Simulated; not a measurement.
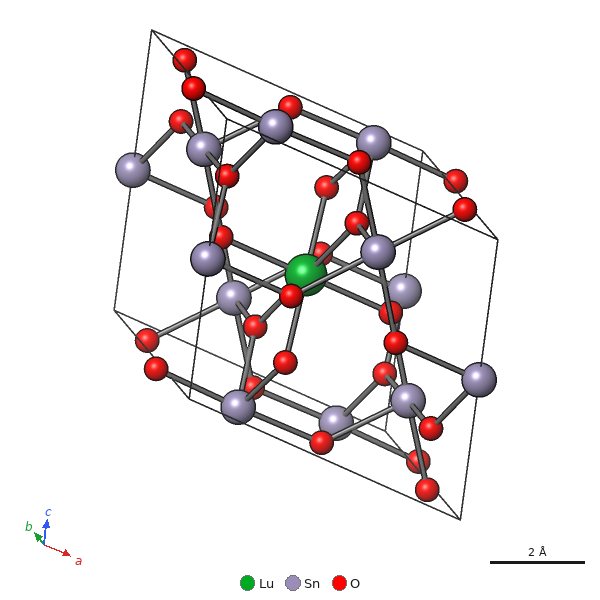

The figure gives a ball-and-stick picture of the atoms, viewed from a general direction. One supercell is framed, with atoms on its boundary repeated. The host is SnO2, in a cell of 24 sites, and the cell carries a charge of -1.

What defect is present?

Answer. Lutetium on a tin site (a substitutional impurity). It is bonded to six O in a distorted octahedral arrangement at about 2.1 to 2.2 Å.

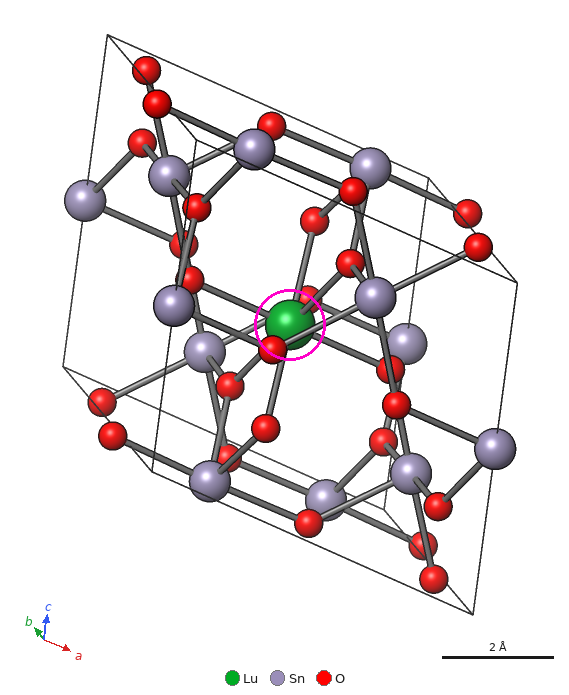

The same cell with a ring at the defect's site.

The atoms were relaxed in the host's cell with DFT PBEsol, scalar-relativistic, plane waves, PAW.

Timing: the PBEsol relaxation behind this (24 atoms in its input) took 22 s on 8 threads of Arm Neoverse V1, with a peak memory of 1.7 GiB. The machine was shared, so the time is rough. The program was a development build.
